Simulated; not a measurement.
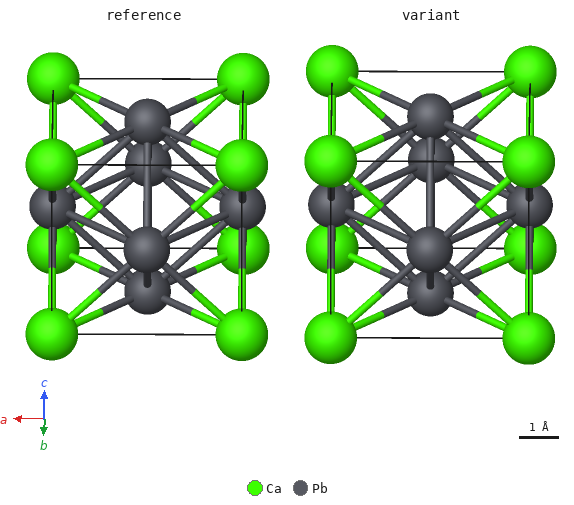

Left: a symmetric starting cell of CaPb$_{3}$. Right: the same structure after one change, at the same scale. The picture is a ball-and-stick view of the cell of the calculation, seen from a free direction.

All numbers below come from DFT PBE, scalar-relativistic, plane waves, PAW. Settings: plane-wave cutoff 420 eV; k-point mesh 10 × 10 × 10; occupations gaussian; smearing width 0.1 eV; no spin polarisation.

Which change leads from the left to the right?

All lengths are scaled by +4.3 % (volume +13.3 %), the atoms keeping their fractional coordinates. No relaxation follows. The starting cell wasn't computed here and needn't be at equilibrium, so the pressure needn't be due to the change alone.

What does the change do?

Among the bonded contacts that change: Ca–Pb 3.458 → 3.606 Å, Pb–Pb 3.458 → 3.606 Å. The space group stays Pm-3m (No. 221). The pressure is −2.5 GPa (not all of it need come from the change, since the unchanged cell can be under pressure at this level too). All forces vanish by symmetry.

The PBE single point behind this (4 atoms in its input) needed 22 s of wall time on one thread (processor not recorded). The program was a development build.
